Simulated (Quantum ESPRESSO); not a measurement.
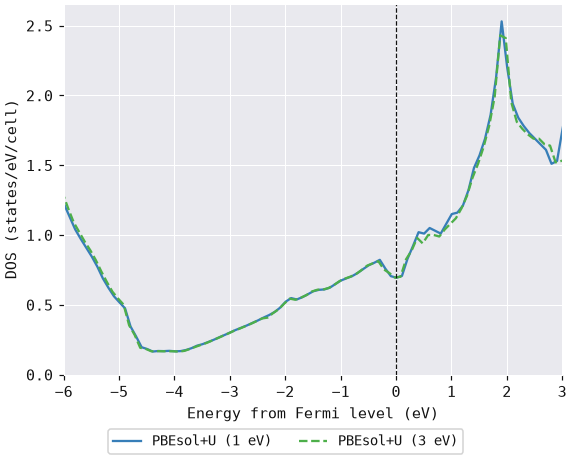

Total densities of states of rocksalt TaN, space group Fm-3m, 2 atoms in the primitive cell (cubic a = 4.423 Å), by two methods on the same cell. Each is counted from its own Fermi level.

**How do the methods compare?**

PBEsol+U (1 eV) gives a metal with about 0.74 states per eV and cell at the Fermi level and PBEsol+U (3 eV) gives a metal with about 0.74 states per eV and cell at the Fermi level.

Settings. PBEsol+U (1 eV): Ta d U = 1 eV, GBRV 1.5 PBEsol, no spin polarisation, no spin-orbit coupling, 10×10×10 k mesh in the self-consistent step, 762 eV cutoff, Fermi-Dirac smearing of 0.05 eV (Quantum ESPRESSO 7.5). PBEsol+U (3 eV): Ta d U = 3 eV, GBRV 1.5 PBEsol, no spin polarisation, no spin-orbit coupling, 10×10×10 k mesh in the self-consistent step, 762 eV cutoff, Fermi-Dirac smearing of 0.05 eV (Quantum ESPRESSO 7.5).

The cell is at −8 GPa in PBEsol+U (3 eV) and −10 GPa in PBEsol+U (1 eV). U without spin polarisation on a metal has little footing. Spin-orbit coupling is left out, which matters for Ta. The k mesh is thin for a metal, so its Fermi level is uncertain. The usual form of TaN is the ε phase (P-62m).

Cost: two timed runs behind this (inputs of 2 atoms) took 25 s of wall time each, on 2 MPI ranks of Arm Neoverse V2. The hosts were shared, so the times are rough.
